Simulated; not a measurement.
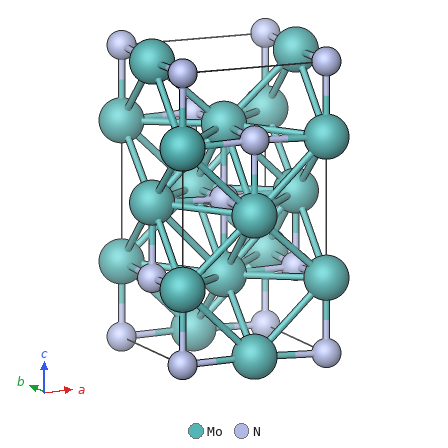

System: Mo₂N, space group I4_1/amd (No. 141). The picture shows the conventional cell.

Structure:
```yaml
crystal:
  lattice:
    - [-2.10000, 2.10000, 4.00000]
    - [2.10000, -2.10000, 4.00000]
    - [2.10000, 2.10000, -4.00000]
  atoms:
    - { symbol: Mo, position: [0.74200, 0.74200, 0.00000] }
    - { symbol: Mo, position: [0.49200, 0.99200, 0.50000] }
    - { symbol: Mo, position: [0.00800, 0.50800, 0.50000] }
    - { symbol: Mo, position: [0.25800, 0.25800, 0.00000] }
    - { symbol: N, position: [0.75000, 0.25000, 0.50000] }
    - { symbol: N, position: [0.00000, 0.00000, 0.00000] }
```

How it was computed, with an electronic-structure code: plane-wave DFT, no spin polarisation; energies at scaled volumes of the given cell, shape and fractions fixed, counted from the fit's minimum, third-order Birch-Murnaghan fit. Level: PBE.

```json
{"setting": "k mesh", "value": "9×9×9"}
{"setting": "occupations", "value": "Fermi–Dirac"}
{"setting": "smearing width", "value": "0.05 eV"}
{"setting": "potentials", "value": "built-in PAW"}
{"setting": "wave cutoff", "value": "420 eV"}
{"setting": "density cutoff", "value": "1680 eV"}
```

What does the calculation give for the energy against volume? The volume takes the values 11.05, 11.29, 11.52, 11.76, 12.00, 12.23, 12.47 Å³/atom.

A third-order Birch–Murnaghan fit gives V0 = 12.14 Å³/atom, B0 = 309 GPa and B′ = 4.4. The energy is 111 meV/atom at volume 11.05 Å³/atom and 8 meV/atom at 12.47 Å³/atom; the lowest computed point is at volume 12.23 Å³/atom (1 meV/atom), in a single well.

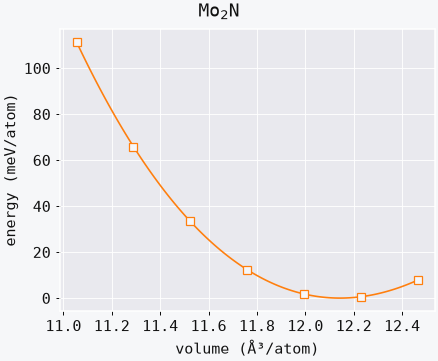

Caveats: the atomic fractions, and in a volume scan the shape, are frozen while scaling, which makes layered, chain and framework solids too stiff.

Wall time of the runs with 6 atoms in the input: PBE single point (7 runs), 10 to 17 s each on 2 threads of AMD EPYC (Zen 3); PBE equation of state, 69 s on one thread of Intel Xeon at 2.3 GHz. This isn't a like-for-like benchmark. The hosts were shared, and the program was a development build.
